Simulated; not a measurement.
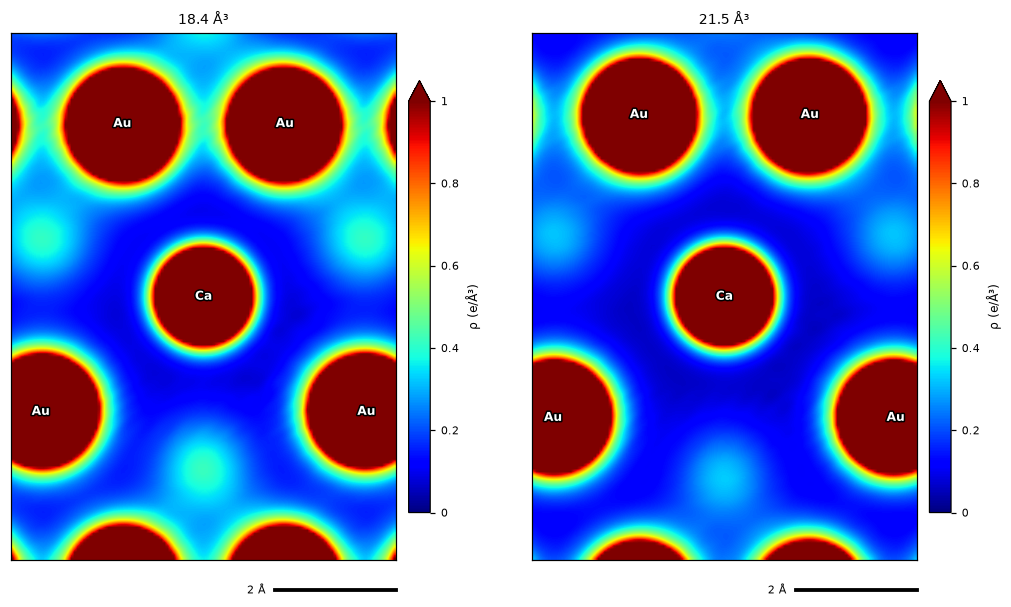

CaAu5. The valence charge density (pseudo) of cells scaled evenly to different volumes (given per atom above each panel), on the (11̄0) plane of each (indices in the axes of the cell below), at one length scale and on one colour scale.

Computed without spin polarisation.

These are results of DFT PBE, scalar-relativistic, plane waves, PAW, not measurements.

The largest cell:

```
Ca Au
1.0
     0.00000    4.00890    4.00890
     4.00890    0.00000    4.00890
     4.00890    4.00890    0.00000
Ca Au
1 5
Direct
  0.00000 0.00000 0.00000
  0.75000 0.75000 0.75000
  0.37530 0.87411 0.37530
  0.37530 0.37530 0.87411
  0.37530 0.37530 0.37530
  0.87411 0.37530 0.37530
```

| volume (Å³/atom) | Au–Au contact in the plane (Å) | ρ at its midpoint (e/Å³) | pressure (GPa) | 
| --- | --- | --- | --- |
| 18.44 | 2.688 | 0.417 | 12.4 | 
| 19.04 | 2.718 | ? | ? | 
| 21.48 | 2.828 | 0.307 | −5.0 | 

Estimate the missing row, and compare with the calculation.

Answer. Over the known rows ln ρ falls by 2.19 per Å of Au–Au distance (the line through the two), which gives 0.391 e/Å³ at 2.718 Å; the calculation gives 0.405 e/Å³. For the pressure, a straight line in volume between the neighbouring rows gives 9.0 GPa; the calculation gives 7.4, lower because pressure rises ever faster on compression.

Time and hardware: 3 timed runs behind this (PBE relaxation; inputs of 6 atoms) took 35 to 88 s of wall time each, on one thread of Arm Neoverse V2. Launch command: `dft run input.yaml --threads 1 --pin off --max-ram 2560MiB --backend cpu --events-out ev --progress --plain --runs-dir out`. The hosts were shared, and the program was a development build.
